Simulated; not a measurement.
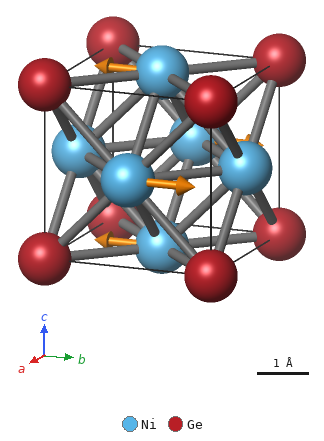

One vibrational mode of solid Ni$_{3}$Ge at the zone centre. The orange arrows give the relative displacements of the atoms. Style: ball-and-stick. Shown: the cell of the calculation, slightly off an axis.

All numbers below come from DFT PBE, scalar-relativistic, plane waves, PAW.

Input file:
```yaml
crystal:
  lattice:
    - [3.580432651, 0.0, 0.0]
    - [0.0, 3.580432651, 0.0]
    - [0.0, 0.0, 3.580432651]
  atoms:
    - { symbol: Ni, position: [0.5, 0.0, 0.5] }
    - { symbol: Ni, position: [0.0, 0.5, 0.5] }
    - { symbol: Ni, position: [0.5, 0.5, 0.0] }
    - { symbol: Ge, position: [0.0, 0.0, 0.0] }
basis:
  ecutwfc: 420
kpoints:
  mp_grid: { grid: [12, 12, 12] }
hamiltonian:
  xc: pbe
scf:
  occupations: { method: fermi_dirac, width: 0.15 }
output:
  eigenvalues: true
phonons:
  method: dfpt
  eigenvectors: true
```

Command:
```bash
dft run input.yaml --threads 2 --pin off --max-ram 7168MiB --backend cpu --events-out ev --progress --plain --runs-dir out
```

The frequencies depend somewhat on the k-mesh and the smearing.

Question: Give the symmetry, activity and frequency of this mode.

Answer: This is the T₂u mode (triply degenerate; one member of the set is drawn) at 180 cm⁻¹, optical level 2 of 3, counted from below, silent by symmetry (neither infrared- nor Raman-active). The Ge atoms stay at rest; atoms of one kind move against one another, with no net shift of their sublattice.

A run of the PBE phonon calculation behind this took 2.3 min (wall time) on 2 threads of Arm Neoverse V2, with a peak memory of 2.3 GiB. The host was shared with other jobs. The program was a development build.
